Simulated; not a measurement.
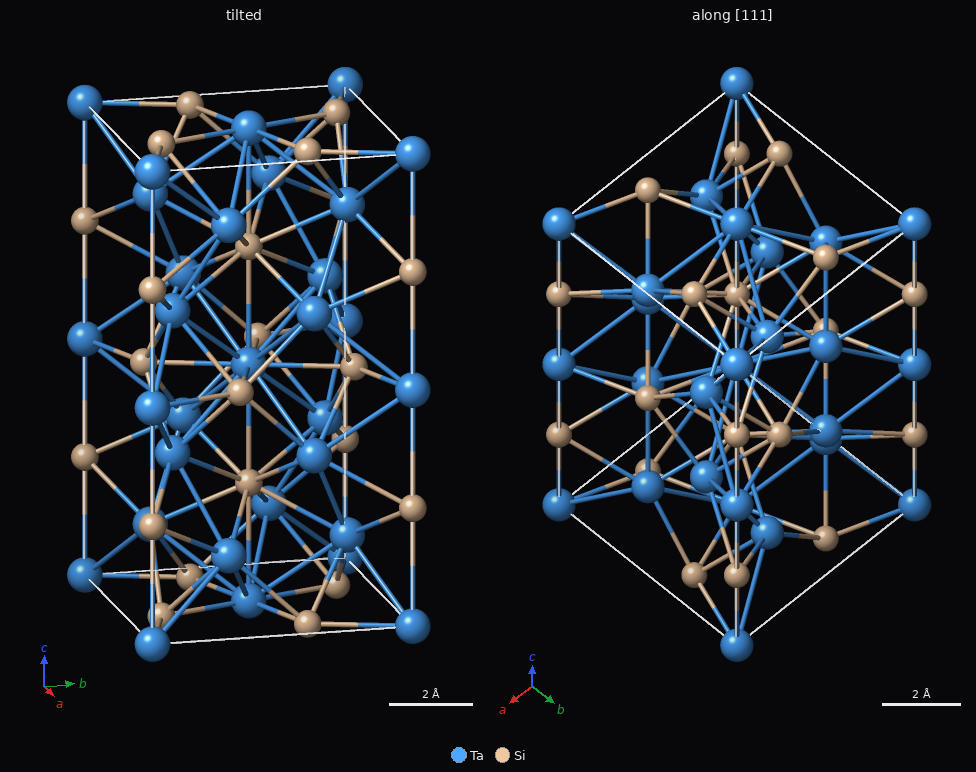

Shown here is a ball-and-stick view of the crystal, taken slightly off an axis and along [111]. The edges of the conventional unit cell are marked.

Describe the crystal.

The formula is Ta$_{5}$Si$_{3}$. The space group is I4/mcm (No. 140); the lattice is body-centred tetragonal. One cell contains 20 Ta, 12 Si, 32 atoms in all. Ta takes two kinds of site: 16l with five Si and four Ta (about 2.6 to 2.7 Å to Si, 2.8 to 3.0 Å to Ta); 4c with eight Ta and six Si (about 3.0 Å to Ta, 2.6 to 3.0 Å to Si). Si takes two kinds of site: 4a with ten Ta at about 2.7 to 3.0 Å; 8h with eight Ta and one Si (about 2.6 Å to Ta, 2.4 Å to Si). Some metal-metal contacts may not be counted. The bonds build a three-dimensional framework.

Its origin is a structure as deposited in the Crystallography Open Database. The atoms were relaxed in a fixed cell with the program, DFT, PBE, plane-wave PAW, scalar-relativistic, frozen cores.

The run behind this (16 atoms in its input) needed 86 s on one thread of AMD EPYC 9R14 (Zen 4), with a peak memory of 0.96 GiB. Command: `dft run input.yaml --threads 1 --pin off --max-ram 3072MiB --backend cpu --events-out ev --progress --plain --runs-dir out`. The host was shared, and the program was a development build.
